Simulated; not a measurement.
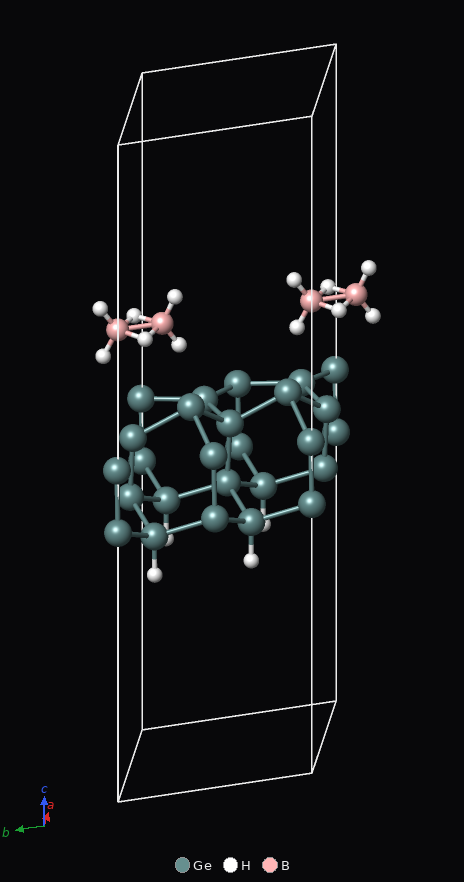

This ball-and-stick model is shown from a general direction. The simulation cell is outlined; an atom on or near a face, edge or corner is repeated at each equivalent position. Finite groups of bonded atoms are drawn whole. Cell: a = 8.060 Å, b = 8.060 Å, c = 26.676 Å, α = 90.00°, β = 90.00°, γ = 120.00°.

Explain the picture.

- It has the composition Ge$_{8}$BH$_{5}$.
- It has 28 atoms to the cell (16 Ge, 2 B, 10 H).

Source of the structure: a structure based on an entry of the Crystallography Open Database, from which, or from its relaxed cell, a slab was cut and an adsorbate added. The atoms were relaxed in a fixed cell with DFT PBE+D3(BJ), scalar-relativistic, plane waves, PAW, but for eight held in place.

Timing: the PBE+D3(BJ) relaxation behind this (28 atoms in its input) needed 31 min of wall time on 4 threads of Arm Neoverse V1, with a peak memory of 4.3 GiB. The host was shared, so the time is rough. The program was a development build.
